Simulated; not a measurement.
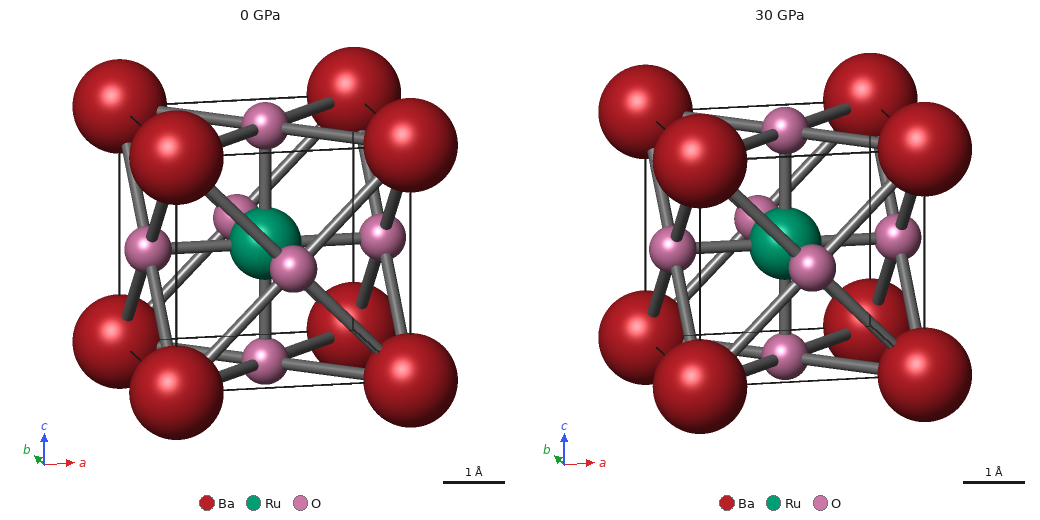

BaRuO3, cubic perovskite, space group Pm-3m (No. 221), relaxed (cell and atoms) under a series of hydrostatic pressures; the conventional cell is drawn at the lowest and the highest, to one scale (sticks follow a distance rule). The start was a structure listed in the Materials Project.

Alike in all runs: unnamed code; functional PBEsol; potentials built-in PAW; cutoff 420 eV; k mesh 7 × 7 × 7 on the run's cell of 5 atoms; occupations fermi-dirac, width 0.05 eV; no spin polarisation; no spin-orbit coupling.

| pressure (GPa) | volume (Å³/atom) | a (Å) |
| --- | --- | --- |
| 0.0 | 12.523 | 3.971 |
| 2.0 | 12.390 | 3.957 |
| 5.0 | 12.204 | 3.937 |
| 10.0 | 11.925 | 3.907 |
| 20.0 | ? | ? |
| 30.0 | 11.083 | 3.812 |

What equation of state do the given rows imply, and what volume does it predict for the missing row?

Answer. The fit gives V0 = 12.52 Å³/atom, B0 = 181 GPa and B0′ = 5.0, which puts the volume at 20.0 GPa at 11.46 Å³/atom. The run gave volume 11.460 Å³/atom; a 3.855 Å.

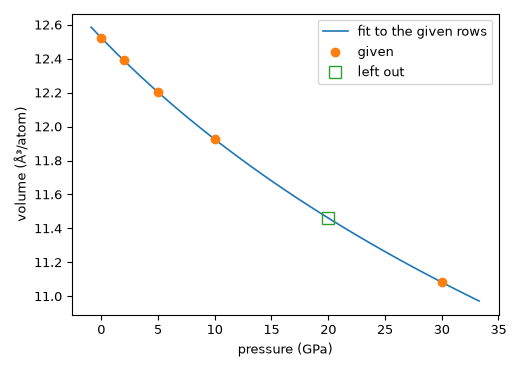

Volume against pressure, with the fit. The structure was kept in its own symmetry, so a change to another phase within this range wouldn't be seen.

Caveat: the plane-wave basis is chosen anew once the cell has moved, so the energies of steps on either side of that aren't comparable.

Cost: 6 timed runs behind this (PBEsol cell relaxation; inputs of 5 atoms) took 22 to 37 s of wall time each (median 26 s), on one thread of Intel Xeon at 2.3 GHz. Launch command: `dft run input.yaml --threads 1 --pin off --max-ram 3584MiB --backend cpu --events-out ev --progress --plain --runs-dir out`. The hosts were shared, so the times are rough. The program was a development build.
